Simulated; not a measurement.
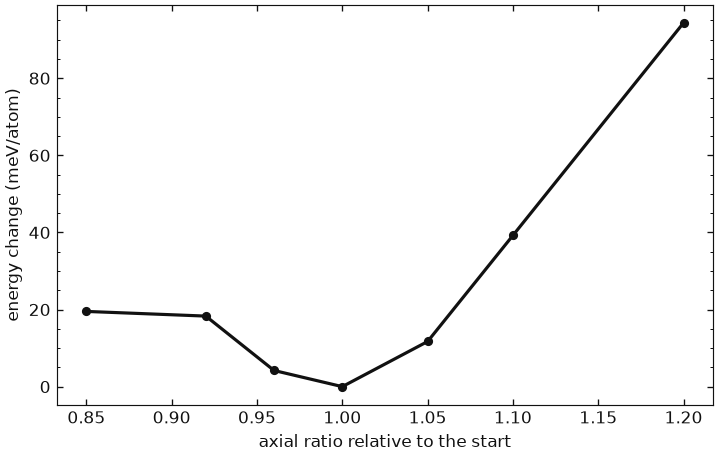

Plotted: energy change against relative axial ratio for NbRu, space group P4/mmm (No. 123).

The given structure:
```xyz
2
Lattice="3.0000 0.0000 0.0000 0.0000 3.0000 0.0000 0.0000 0.0000 3.3800" Properties=species:S:1:pos:R:3 pbc="T T T"
Nb    0.0000    0.0000    0.0000
Ru    1.5000    1.5000    1.6900
```

Method: deformation of a crystal at fixed volume, lengths along the axis scaled against those across it, fractional coordinates fixed, by plane-wave density functional theory with PAW datasets, free energies less that of the undisturbed cell, pressure positive in compression; scalar-relativistic. Level: LDA, no spin polarisation.

wave cutoff 420 eV; k mesh 18×18×16; occupations Gaussian; smearing width 0.15 eV; k shift (0, 0, 0) (mesh steps); start as given; path tetragonal; axis direction (0, 0, 1) (Cartesian unit vector).

From this curve and the settings, what does the calculation give for the pressure at the same points?

The pressure goes from −0.466 GPa at relative axial ratio 0.85 to −1.687 GPa at 1.20, not monotonically, with a high of −0.452 GPa at 0.96.

```json
{"axial ratio relative to the start": "0.85", "pressure (GPa)": "-0.466"}
{"axial ratio relative to the start": "0.92", "pressure (GPa)": "-0.516"}
{"axial ratio relative to the start": "0.96", "pressure (GPa)": "-0.452"}
{"axial ratio relative to the start": "1.00", "pressure (GPa)": "-0.458"}
{"axial ratio relative to the start": "1.05", "pressure (GPa)": "-0.495"}
{"axial ratio relative to the start": "1.10", "pressure (GPa)": "-0.799"}
{"axial ratio relative to the start": "1.20", "pressure (GPa)": "-1.687"}
```

Limits of the calculation: reference crystal is not relaxed; the atomic fractions, and in a volume scan the shape, are frozen while scaling, which makes layered, chain and framework solids too stiff.

Timing: 7 of the runs behind this (LDA single point; inputs of 2 atoms) took 10 to 15 s of wall time each (median 12 s), on one thread (processor not recorded). The program was a development build.
